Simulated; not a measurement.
# Single-point calculation, with input and output: TiO (part 2 of 2)

TiO (54 atoms in the cell); DFT PBE, scalar-relativistic, plane waves, PAW, no spin polarisation; cutoff 420 eV, 3×3×2 k-mesh, Gaussian smearing of 0.05 eV. The structure derives from a Materials Project entry.

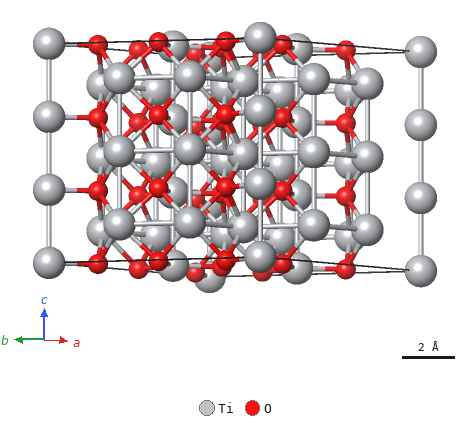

Figure 1. The input geometry (ball-and-stick view of the cell of the calculation, seen at an oblique angle). An atom can appear more than once, as a periodic image.

### The program's output, continued
```
  k-point 0: bands = ["-42.2594", "-42.2190", "-42.2190", "-42.2190", "-42.2190", "-42.2150", "-42.2150", "-42.1800", "-42.1778", "-42.1778", ... 71 levels left out ..., "-18.1537", "-18.1537", "-18.1537", "-18.1537", "-18.1431", "-18.1431", "-18.1431", "-18.1431", "-18.1398", "-18.1398", "-18.1398", "-18.1398", "-18.1398", "-18.1398", "-18.1398", "-18.1398", "-18.1234", "-18.1234", "-17.8432", "-17.8432", "-17.8343", "-17.8343", "-17.8343", "-17.8343", "-17.5530", "-17.5530", "-17.5508", "-6.0441", "-5.2312",
      "-5.2312", "-5.1768", "-5.1768", "-5.1768", "-5.1768", "-4.8609", "-4.8609", "-4.8609", "-4.8609", "-4.8268", "-4.8268", "-4.8268", "-4.8268", "-4.8268", "-4.8268", "-4.8268", "-4.8268", "-4.6997", "-4.6997", "-4.6790", "-4.6790", "-4.6790", "-4.6790", "-4.5131", "-4.5131", "6.7721", "7.3947", "7.3947", "7.3947", "7.3947", "7.6751", "7.6751", "7.6751", "7.6751", "7.6751", "7.6751", "7.6751", "7.6751", "7.7287", "7.7287",
      "7.7602", "7.7602", "7.8945", "7.8945", "7.8945", "7.8945", "7.9788", "7.9788", "7.9788", "7.9788", "8.1667", "8.1667", "8.3789", "8.3789", "8.3789", "8.3789", "8.3789", "8.3789", "8.3789", "8.3789", "8.4255", "8.4255", "8.6164", "8.6164", "8.6164", "8.6164", "8.9281", "8.9281", "8.9281", "8.9281", "9.3647", "9.3647", "9.3852", "9.3852", "9.4252", "9.4252", "9.4252", "9.4252", "9.5006", "9.7785",
      "9.7785", "9.7785", "9.7785", "10.0234", "10.0234", "10.0234", "10.0234", "10.0988", "10.0988", "10.1802", "10.1802", "10.1849", "10.1849", "10.1849", "10.1849", "10.2041", "10.2041", "10.2041", "10.2041", "10.2041", "10.2041", "10.2041", "10.2041", "10.4351", "10.4351", "10.5031", "12.6118", "13.6023", "13.6023", "14.2076", "14.2076", "14.2076", "14.2076", "14.3907", "14.3907", "14.3907", "14.3907", "14.5068", "14.5068", "14.5068",
      "14.5068", "14.8021", "14.8021", "14.8021", "14.8021", "14.8021", "14.8021", "14.8021", "14.8021", "15.1993", "15.2100", "15.2100", "15.6434", "15.6434", "16.3584", "16.3584", "16.4709", "16.4709", "16.8009", "16.8009", "16.8074", "16.8074", "16.8074", "16.8074", "16.8074", "16.8074", "16.8074", "16.8074", "16.9895", "16.9895", "16.9895", "16.9895", "17.0107", "17.0107", "17.0107", "17.0107", "17.0691", "17.0691", "17.1881", "17.1996",
      "17.1996", "17.1996", "17.1996", "17.3087", "17.3087", "17.3087", "17.3087", "17.3919", "17.3919", "17.3919", "17.3919"]
  k-point 1: bands = ["-42.2447", "-42.2447", "-42.2053", "-42.2053", "-42.2053", "-42.2053", "-42.2053", "-42.2053", "-42.2053", "-42.2053", ... 71 levels left out ..., "-18.1611", "-18.1611", "-18.1446", "-18.1446", "-18.1446", "-18.1446", "-18.1446", "-18.1446", "-18.1446", "-18.1446", "-18.1414", "-18.1414", "-18.1414", "-18.1414", "-18.1269", "-18.1269", "-18.1269", "-18.1269", "-17.9381", "-17.9239", "-17.9239", "-17.6496", "-17.6496", "-17.6486", "-17.6486", "-17.6486", "-17.6486", "-5.7781", "-5.7781",
      "-5.0570", "-5.0570", "-5.0570", "-5.0570", "-5.0570", "-5.0570", "-5.0570", "-5.0570", "-4.9463", "-4.9189", "-4.9189", "-4.7513", "-4.7513", "-4.7513", "-4.7513", "-4.7373", "-4.7373", "-4.7159", "-4.7159", "-4.7159", "-4.7159", "-4.5669", "-4.5669", "-4.5669", "-4.5669", "7.0791", "7.2212", "7.2212", "7.5324", "7.5324", "7.5324", "7.5324", "7.5324", "7.5324", "7.5324", "7.5324", "7.6901", "7.6901", "7.6901", "7.6901",
      "7.7976", "7.7976", "7.7976", "7.7976", "7.8118", "7.8118", "8.0320", "8.0320", "8.0320", "8.0320", "8.2283", "8.2283", "8.2283", "8.2283", "8.2514", "8.2514", "8.3303", "8.3303", "8.5021", "8.5021", "8.6683", "9.1395", "9.1395", "9.1617", "9.1617", "9.1617", "9.1617", "9.1714", "9.1714", "9.1714", "9.1714", "9.1714", "9.1714", "9.1714", "9.1714", "9.2494", "9.2494", "9.2558", "9.2558", "9.2558",
      "9.2558", "9.7599", "9.7599", "10.0665", "10.0665", "10.0665", "10.0665", "10.0988", "10.0988", "10.0988", "10.0988", "10.1063", "10.1063", "10.1063", "10.1063", "10.1063", "10.1063", "10.1063", "10.1063", "10.2724", "10.3255", "10.3255", "10.3504", "10.3504", "10.3504", "10.3504", "13.7964", "13.7964", "14.0538", "14.0538", "14.0538", "14.0538", "14.0797", "14.0797", "14.5822", "14.5822", "14.5822", "14.5822", "14.5938", "14.5938",
      "14.5960", "14.5960", "14.5960", "14.5960", "14.5960", "14.5960", "14.5960", "14.5960", "14.9061", "14.9061", "14.9061", "14.9061", "15.8217", "15.8217", "16.5196", "16.5196", "16.5196", "16.5196", "16.5847", "16.7593", "16.7593", "16.7593", "16.7593", "16.7880", "16.7880", "16.7880", "16.7880", "16.7880", "16.7880", "16.7880", "16.7880", "16.9730", "16.9730", "16.9730", "16.9730", "17.0698", "17.0698", "17.0810", "17.0810", "17.0810",
      "17.0810", "17.1847", "17.1847", "17.2645", "17.2645", "17.2645", "17.2645", "17.3878", "17.3878", "17.4381", "17.4381"]
  k-point 2: bands = ["-42.2529", "-42.2368", "-42.2304", "-42.2092", "-42.2092", "-42.2077", "-42.2015", "-42.1944", "-42.1944", "-42.1886", ... 71 levels left out ..., "-18.1798", "-18.1745", "-18.1618", "-18.1517", "-18.1517", "-18.1494", "-18.1494", "-18.1482", "-18.1462", "-18.1462", "-18.1455", "-18.1455", "-18.1433", "-18.1433", "-18.1411", "-18.1360", "-18.1360", "-18.1295", "-17.8390", "-17.8390", "-17.8347", "-17.8347", "-17.8340", "-17.8340", "-17.5528", "-17.5525", "-17.5514", "-5.8987", "-5.5370",
      "-5.3524", "-5.1690", "-5.1690", "-5.0846", "-5.0144", "-5.0144", "-4.9256", "-4.9256", "-4.8921", "-4.8687", "-4.8687", "-4.7614", "-4.7614", "-4.7532", "-4.7532", "-4.7258", "-4.7258", "-4.7027", "-4.7027", "-4.6957", "-4.6957", "-4.6268", "-4.6241", "-4.6167", "-4.5419", "6.8429", "7.0303", "7.0580", "7.3821", "7.3821", "7.5178", "7.5178", "7.5616", "7.6103", "7.6103", "7.7107", "7.7154", "7.7154", "7.7684", "7.7684",
      "7.8552", "7.8552", "7.9305", "7.9305", "8.0061", "8.0298", "8.0445", "8.0445", "8.2322", "8.2322", "8.2530", "8.2530", "8.2878", "8.2878", "8.3246", "8.3937", "8.3937", "8.5214", "8.5214", "8.5450", "8.5450", "8.6051", "8.6051", "8.6701", "8.7302", "8.7302", "9.0238", "9.0238", "9.1004", "9.1004", "9.1331", "9.1331", "9.1514", "9.2789", "9.2789", "9.3019", "9.3567", "9.3615", "9.3685", "9.4171",
      "9.5401", "9.5687", "9.6689", "9.7566", "9.7566", "9.8024", "9.8024", "9.9418", "10.0627", "10.0748", "10.1607", "10.1607", "10.2065", "10.2065", "10.2728", "10.3144", "10.3144", "10.3691", "10.3828", "10.3828", "10.4284", "10.4400", "10.4819", "10.5720", "10.5720", "10.7165", "12.7750", "13.2737", "13.5407", "14.0013", "14.0319", "14.2901", "14.3804", "14.3868", "14.3868", "14.3942", "14.3942", "14.4440", "14.4440", "14.4852",
      "14.4852", "14.4925", "14.4925", "14.6017", "14.6017", "14.6365", "15.0819", "15.2872", "15.2872", "15.3019", "15.3019", "15.5642", "15.5642", "16.1931", "16.4030", "16.4785", "16.5107", "16.5107", "16.5147", "16.5391", "16.6023", "16.6293", "16.6293", "16.6377", "16.6377", "16.6606", "16.7600", "16.7600", "16.8068", "16.8068", "16.8702", "16.8702", "16.8731", "16.9678", "16.9826", "17.1212", "17.1767", "17.1767", "17.1879", "17.2288",
      "17.2300", "17.2300", "17.2846", "17.2846", "17.2955", "17.2955", "17.3237", "17.3237", "17.3461", "17.3461", "17.4058"]
  k-point 5: bands = ["-42.2277", "-42.2277", "-42.2277", "-42.2277", "-42.2277", "-42.2277", "-42.1848", "-42.1848", "-42.1848", "-42.1832", ... 71 levels left out ..., "-18.1644", "-18.1644", "-18.1644", "-18.1644", "-18.1644", "-18.1644", "-18.1612", "-18.1612", "-18.1612", "-18.1416", "-18.1416", "-18.1416", "-18.1416", "-18.1416", "-18.1416", "-18.1371", "-18.1371", "-18.1371", "-17.9253", "-17.9253", "-17.9253", "-17.6484", "-17.6484", "-17.6484", "-17.6484", "-17.6484", "-17.6484", "-5.4460", "-5.4460",
      "-5.4460", "-5.4460", "-5.4460", "-5.4460", "-4.9269", "-4.9269", "-4.9269", "-4.8153", "-4.8153", "-4.8153", "-4.8153", "-4.8153", "-4.8153", "-4.7299", "-4.7299", "-4.7299", "-4.7166", "-4.7166", "-4.7166", "-4.6184", "-4.6184", "-4.6184", "-4.6184", "-4.6184", "-4.6184", "7.1784", "7.1784", "7.1784", "7.1784", "7.1784", "7.1784", "7.3035", "7.3035", "7.3035", "7.6582", "7.6582", "7.6582", "7.7594", "7.7594", "7.7594",
      "7.7594", "7.7594", "7.7594", "8.0313", "8.0313", "8.0313", "8.0788", "8.0788", "8.0788", "8.2942", "8.2942", "8.2942", "8.6651", "8.6651", "8.6651", "8.6651", "8.6651", "8.6651", "8.7836", "8.7836", "8.7836", "8.7836", "8.7836", "8.7836", "8.8445", "8.8445", "8.8445", "9.1335", "9.1335", "9.1335", "9.1335", "9.1335", "9.1335", "9.2399", "9.2399", "9.2399", "9.2399", "9.2399", "9.2399", "9.4839",
      "9.4839", "9.4839", "9.4839", "9.4839", "9.4839", "9.6852", "9.6852", "9.6852", "9.8806", "9.8806", "9.8806", "10.0486", "10.0486", "10.0486", "10.0486", "10.0486", "10.0486", "10.5873", "10.5873", "10.5873", "10.6399", "10.6399", "10.6399", "10.6399", "10.6399", "10.6399", "13.9573", "13.9573", "13.9573", "13.9573", "13.9573", "13.9573", "14.0383", "14.0383", "14.0383", "14.4159", "14.4159", "14.4159", "14.4518", "14.4518",
      "14.4518", "14.4518", "14.4518", "14.4518", "14.7997", "14.7997", "14.7997", "14.7997", "14.7997", "14.7997", "15.7920", "15.7920", "15.7920", "16.2265", "16.2265", "16.2265", "16.2265", "16.2265", "16.2265", "16.6868", "16.6868", "16.6868", "16.6868", "16.6868", "16.6868", "16.6913", "16.6913", "16.6913", "16.7619", "16.7619", "16.7619", "16.9438", "16.9438", "16.9438", "16.9438", "16.9438", "16.9438", "17.2639", "17.2639", "17.2639",
      "17.2639", "17.2639", "17.2639", "17.3269", "17.3269", "17.3269", "17.3269", "17.3269", "17.3269", "17.3702", "17.3702"]
```

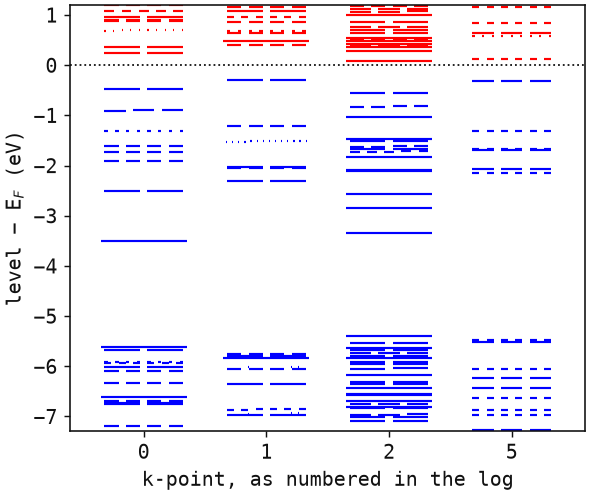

Figure 2. Kohn–Sham levels near the Fermi level (dotted) at the few k-points that the log prints; levels within 0.02 eV of each other stand side by side. The system is metallic on the full mesh.

The run was set up as follows.

### Input file
```yaml
crystal:
  lattice:
    - [7.483632, 4.320677, 0.0]
    - [-7.483632, 4.320677, 0.0]
    - [0.0, 0.0, 8.61994]
  atoms:
    - { symbol: Ti, position: [0.0, 0.333333, 0.166667] }
    - { symbol: Ti, position: [0.0, 0.333333, 0.5] }
    - { symbol: Ti, position: [0.0, 0.333333, 0.833333] }
    - { symbol: Ti, position: [0.333333, 0.0, 0.166667] }
    - { symbol: Ti, position: [0.333333, 0.0, 0.5] }
    - { symbol: Ti, position: [0.333333, 0.0, 0.833333] }
    - { symbol: Ti, position: [0.666667, 0.666667, 0.166667] }
    - { symbol: Ti, position: [0.666667, 0.666667, 0.5] }
    - { symbol: Ti, position: [0.666667, 0.666667, 0.833333] }
    - { symbol: Ti, position: [0.0, 0.666667, 0.166667] }
    - { symbol: Ti, position: [0.0, 0.666667, 0.5] }
    - { symbol: Ti, position: [0.0, 0.666667, 0.833333] }
    - { symbol: Ti, position: [0.333333, 0.333333, 0.166667] }
    - { symbol: Ti, position: [0.333333, 0.333333, 0.5] }
    - { symbol: Ti, position: [0.333333, 0.333333, 0.833333] }
    - { symbol: Ti, position: [0.666667, 0.0, 0.166667] }
    - { symbol: Ti, position: [0.666667, 0.0, 0.5] }
    - { symbol: Ti, position: [0.666667, 0.0, 0.833333] }
    - { symbol: Ti, position: [0.0, 0.0, 0.0] }
    - { symbol: Ti, position: [0.0, 0.0, 0.333333] }
    - { symbol: Ti, position: [0.0, 0.0, 0.666667] }
    - { symbol: Ti, position: [0.333333, 0.666667, 0.0] }
    - { symbol: Ti, position: [0.333333, 0.666667, 0.333333] }
    - { symbol: Ti, position: [0.333333, 0.666667, 0.666667] }
    - { symbol: Ti, position: [0.666667, 0.333333, 0.0] }
    - { symbol: Ti, position: [0.666667, 0.333333, 0.333333] }
    - { symbol: Ti, position: [0.666667, 0.333333, 0.666667] }
    - { symbol: O, position: [0.070373, 0.535186, 0.0] }
    - { symbol: O, position: [0.070373, 0.535186, 0.333333] }
    - { symbol: O, position: [0.070373, 0.535186, 0.666667] }
    - { symbol: O, position: [0.403706, 0.201853, 0.0] }
    - { symbol: O, position: [0.403706, 0.201853, 0.333333] }
    - { symbol: O, position: [0.403706, 0.201853, 0.666667] }
    - { symbol: O, position: [0.737039, 0.86852, 0.0] }
    - { symbol: O, position: [0.737039, 0.86852, 0.333333] }
    - { symbol: O, position: [0.737039, 0.86852, 0.666667] }
    - { symbol: O, position: [0.13148, 0.86852, 0.0] }
    - { symbol: O, position: [0.13148, 0.86852, 0.333333] }
    - { symbol: O, position: [0.13148, 0.86852, 0.666667] }
    - { symbol: O, position: [0.464814, 0.535186, 0.0] }
    - { symbol: O, position: [0.464814, 0.535186, 0.333333] }
    - { symbol: O, position: [0.464814, 0.535186, 0.666667] }
    - { symbol: O, position: [0.798147, 0.201853, 0.0] }
    - { symbol: O, position: [0.798147, 0.201853, 0.333333] }
    - { symbol: O, position: [0.798147, 0.201853, 0.666667] }
    - { symbol: O, position: [0.13148, 0.262961, 0.0] }
    - { symbol: O, position: [0.13148, 0.262961, 0.333333] }
    - { symbol: O, position: [0.13148, 0.262961, 0.666667] }
    - { symbol: O, position: [0.464814, 0.929627, 0.0] }
    - { symbol: O, position: [0.464814, 0.929627, 0.333333] }
    - { symbol: O, position: [0.464814, 0.929627, 0.666667] }
    - { symbol: O, position: [0.798147, 0.596294, 0.0] }
    - { symbol: O, position: [0.798147, 0.596294, 0.333333] }
    - { symbol: O, position: [0.798147, 0.596294, 0.666667] }
basis:
  ecutwfc: 420
  fft_grid_basis: typed
kpoints:
  mp_grid: { grid: [3, 3, 2] }
hamiltonian:
  xc: pbe
  pseudopotentials: { kind: paw }
scf:
  occupations: { method: gaussian, width: 0.05 }
output:
  forces: true
  stress: false
  eigenvalues: true
  bader: false
  write_density: true
  volumetric_format: npy
```

Command:
```bash
dft run input.yaml --threads 8 --pin off --max-ram 16384MiB --backend cpu --events-out ev --progress --plain --runs-dir out
```

### Summary

- outcome: converged
- space group (tolerance 0.01 Å): P-62m (189)
- electrons treated: 486
- free energy: −82883.2369 eV
- Fermi energy: 16.112 eV
- gap on the k-point mesh: none (metallic)
- largest force (length of the vector): 0.010 eV/Å
- hardware: 8 threads of AMD EPYC (Zen 5), 32 GiB of memory available, shared host
- wall time: 5.8 s (CPU time 44 s)
- peak memory: 4.3 GiB

### Notes

Warnings of the run: the structure was made exactly symmetric.
